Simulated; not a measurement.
Consider MgGeP₂.

Space group I-42d. The cell comes from a database of computed structures, not from a measurement.

```
Mg Ge P
1.0
     0.00000   -5.75928    0.00000
     5.75928    0.00000    0.00000
     0.00000    0.00000   10.62407
Mg Ge P
4 4 8
Direct
  0.50000 0.00000 0.25000
  0.00000 0.50000 0.75000
  0.50000 0.50000 0.00000
  0.00000 0.00000 0.50000
  0.00000 0.50000 0.25000
  0.50000 0.00000 0.75000
  0.00000 0.00000 0.00000
  0.50000 0.50000 0.50000
  0.25000 0.28044 0.37500
  0.75000 0.78044 0.87500
  0.75000 0.71956 0.37500
  0.25000 0.21956 0.87500
  0.78044 0.25000 0.12500
  0.28044 0.75000 0.62500
  0.21956 0.75000 0.12500
  0.71956 0.25000 0.62500
```

All numbers below come from DFT PBE, scalar-relativistic, plane waves, PAW.

How does the converged density differ from a superposition of free atoms?

Ge–P (2.33 Å): Δρ is +0.16 e/Å³ at the midpoint, where it peaks: bond charge of a polar bond.
Mg–P (2.54 Å): Δρ is +0.1 e/Å³ at the midpoint.
Over the whole cell, outside the masked cores, the largest gain, 0.16 e/Å³, lies 1.1 Å from a phosphorus nucleus and 1.2 Å from a germanium one, and the largest loss lies at the edge of the masked cores of Ge and P.
The rearranged charge, half the integral of |Δρ|, is about 0.26 e an atom.
Bader charges: Mg +1.56, Ge +0.74 and P −1.15 e.

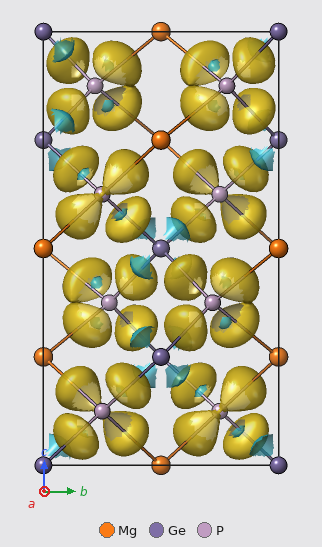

Computed deformation density: yellow surfaces at +0.06 and cyan ones at −0.06 e/Å³, in the conventional cell seen along the a axis (the regions close to the nuclei are left out).

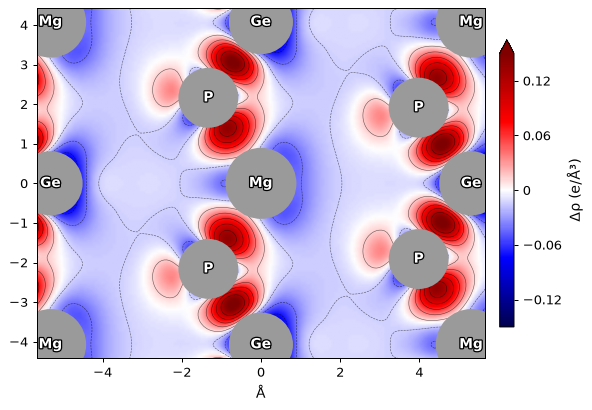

Computed deformation density: a map on the (11̄0) plane of the conventional cell, with grey discs over the atomic cores.

Cores are masked to 0.9 Å (Mg), 0.8 Å (Ge) and 0.8 Å (P).

Core electrons are frozen (PAW), so the fields are smoothed inside the atomic spheres.

The run behind this (8 atoms in its input) took 2.2 min (wall time) on 2 threads of Arm Neoverse N1, with a peak memory of 0.69 GiB. The command was `dft run input.yaml --threads 2 --pin off --max-ram 4096MiB --backend cpu --events-out ev --progress --plain --runs-dir out`. The host was shared with other jobs. The program was a development build.
